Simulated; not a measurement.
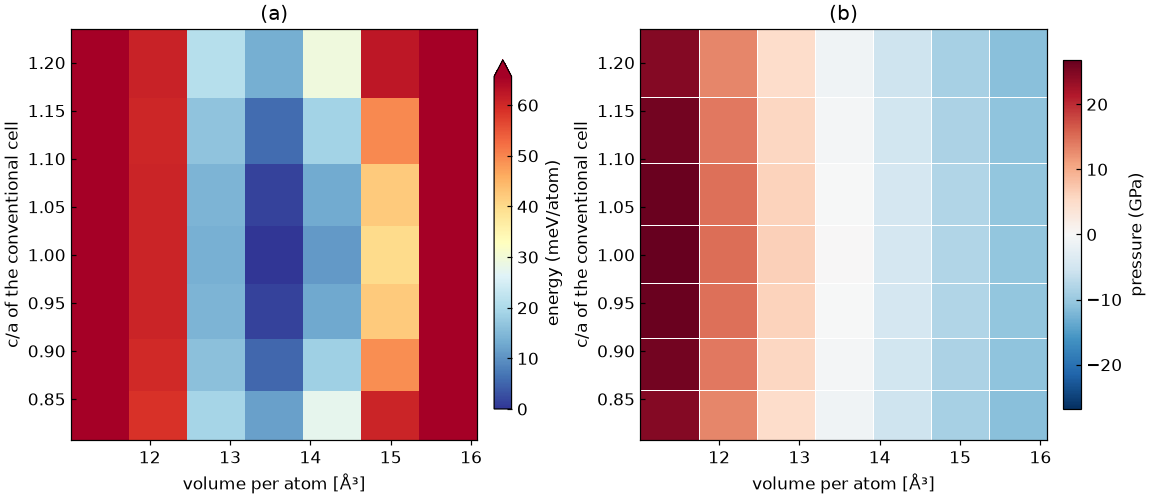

Cu2O (Pn-3m, No. 224; 6 atoms in the cell). The energy is mapped over volume and the cell's shape. Coordinates scanned: (1) volume per atom; (2) c/a of the conventional cell. Nothing is relaxed (symmetry fixes all fractional coordinates). The grid has 7 × 7 points. Points are written as (first, second). All energies are given in meV/atom relative to the lowest grid point. Theory: DFT PBE+U, scalar-relativistic, plane waves, PAW. Settings: cutoff 520 eV, k-mesh 8×8×8, gaussian smearing 0.05 eV, U_eff Cu 4 eV, no spin polarisation.

Panel (a) is the energy and panel (b) the computed pressure on the same grid.

In the figure: one coloured cell a grid point, one colour for all values above the top of the scale.

How does the pressure vary over the map, and what is it at the lowest grid point?

Answer. It runs from −11.2 GPa at (15.72 Å³, 0.834) to 26.8 GPa at (11.38 Å³, 1.000). At the lowest grid point, (13.55 Å³, 1.000), it is 0.0 GPa. The pressure is minus the slope of the energy with volume, so it vanishes at the true minimum, which need not be a grid point.

PAW datasets: the set soft_1.

Run time: the run behind this (6 atoms in its input) took 26 min on 2 threads of Arm Neoverse N1. The command was `dft run input.yaml --threads 2 --pin off --max-ram 4096MiB --backend cpu --events-out ev --progress --plain --runs-dir out`. The host was shared with other jobs. The program was a development build.
